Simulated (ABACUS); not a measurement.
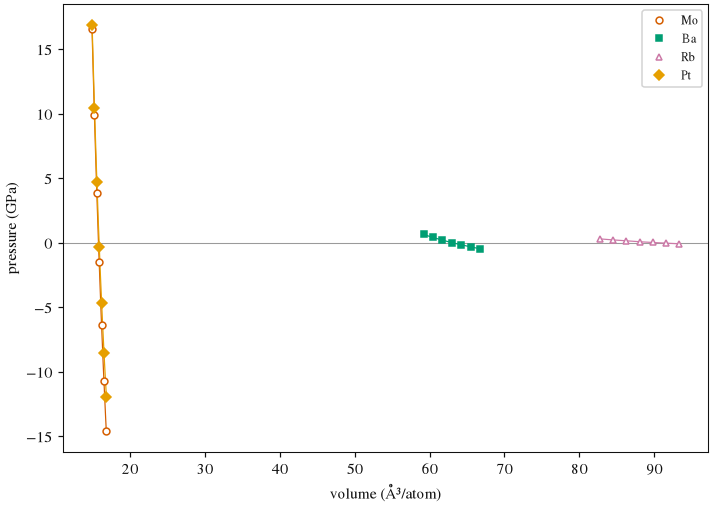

Method: DFT in plane waves or numerical atomic orbitals with pseudopotentials, no spin polarisation; energies at scaled volumes of the given cell, shape and fractions fixed, counted from the fit's minimum, third-order Birch-Murnaghan fit (ABACUS 3.10.1). Level: PBE.

occupations Fermi–Dirac; smearing width 0.05 eV; potentials PseudoDojo NC SR 0.4.1 PBE standard.

Figure. Pressure against volume, with one curve for each element, for Ba, Mo, Pt and Rb (all in space group Im-3m (No. 229)).

Settings that differ: Mo: density cutoff 4410 eV, wave cutoff 1100 eV, k mesh 12×12×12; Ba: density cutoff 3100 eV, wave cutoff 776 eV, k mesh 8×8×8; Rb: density cutoff 2560 eV, wave cutoff 639 eV, k mesh 7×7×7; Pt: density cutoff 5440 eV, wave cutoff 1360 eV, k mesh 12×12×12.

The fitted equilibrium volumes, smallest first, are Mo 15.801, Pt 15.886, Ba 63.148, Rb 90.910 Å³/atom. The fitted bulk moduli, smallest first, are Rb 2.8, Ba 9.0, Pt 236.5, Mo 261.4 GPa. For Mo, the pressure falls from 16.55 GPa at volume 14.94 Å³/atom to −14.61 GPa at 16.85 Å³/atom, and changes sign near 15.80 Å³/atom. For Ba, the pressure falls from 0.65 GPa at volume 59.21 Å³/atom to −0.46 GPa at 66.77 Å³/atom, and changes sign near 63.1 Å³/atom. For Rb, the pressure falls from 0.31 GPa at volume 82.76 Å³/atom to −0.07 GPa at 93.33 Å³/atom, and changes sign near 90.9 Å³/atom.

Limits of the calculation: home made orbitals (Pt); spin-orbit coupling left out, heavy elements (Pt); this release of the barium file is off (Ba).

One of the inputs:
```
INPUT_PARAMETERS
suffix              Rb
calculation         scf
basis_type          pw
pseudo_dir          ./
symmetry            1
dft_functional      pbe
ecutwfc             47
pseudo_rcut         10
nspin               1
nbands              9
ks_solver           dav
smearing_method     fd
smearing_sigma      0.00367493
scf_thr             1e-08
scf_nmax            100
mixing_type         broyden
mixing_beta         0.7
cal_force           1
cal_stress          1
kpar                4
```

Run as:
```bash
OMP_NUM_THREADS=1 mpirun -np 4 abacus > log
```

Run times: 32 timed runs behind this (PBE equation of state) took 1.7 to 28 s of wall time each (median 3.6 s), on 4 MPI ranks of various Intel Xeon processors. The hosts were shared with other jobs, which can slow a run.
